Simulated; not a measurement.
The coordinates of a crystal:

```xyz
4
Lattice="2.7214 0.0000 0.0000 -1.3607 2.3568 0.0000 0.0000 0.0000 4.3962" Properties=species:S:1:pos:R:3 pbc="T T T"
Rh    1.3607    0.7856    3.2972
Rh    0.0000    1.5712    1.0991
H     0.0000    0.0000    2.1981
H     0.0000    0.0000    0.0000
```

What crystal do these data define?

Answer. It has the composition HRh. Its lattice is primitive hexagonal, its space group P6_3/mmc (No. 194). The structure is of the kind named anti-NiAs type. Counting shared atoms by their share gives 2 H, 2 Rh, or 4 atoms. Rh is coordinated by six H in a distorted trigonal prismatic arrangement at 1.92 Å. The coordination shell of H holds six Rh in an octahedral arrangement at 1.92 Å. Some metal-metal contacts may not be counted. The bonds build a three-dimensional framework.

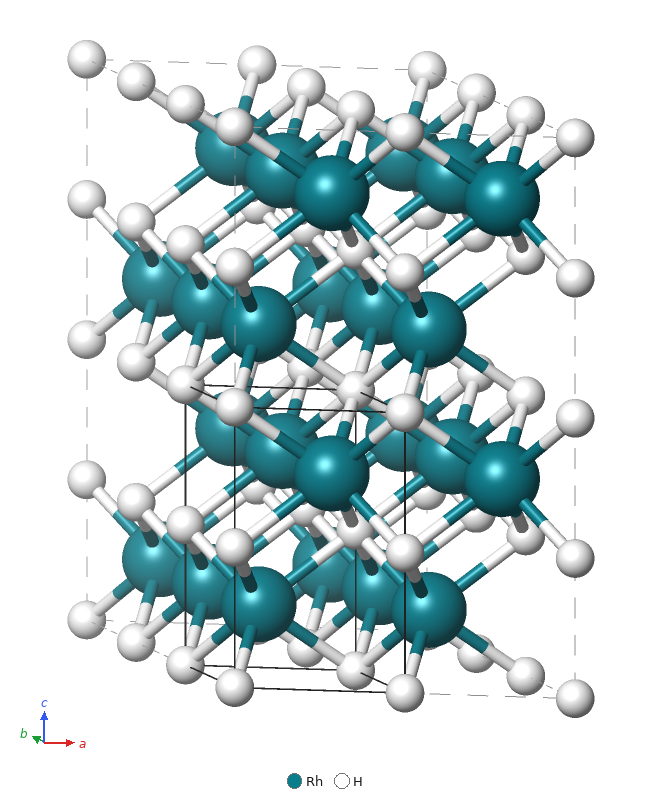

Ball-and-stick drawing of the structure, looking slightly off an axis. A 2×3×2 array of cells is drawn; the conventional unit cell has the solid edges.

The structure comes from a structure based on an entry of the Materials Project. Earlier steps of the study may have refined or changed the cell and positions. It went into a calculation with the program.

At this level of theory the cell isn't at rest (compressed, at 53 GPa), so its distances can differ from those at equilibrium, the more so the softer the solid.

The PBE single point behind this (4 atoms in its input) took 0.54 s of wall time on 2 threads of Arm Neoverse V1, with a peak memory of 0.27 GiB. The command was `dft run input.yaml --threads 2 --pin off --max-ram 5120MiB --backend cpu --events-out ev --progress --plain --runs-dir out`. The host was shared with other jobs. The program was a development build.
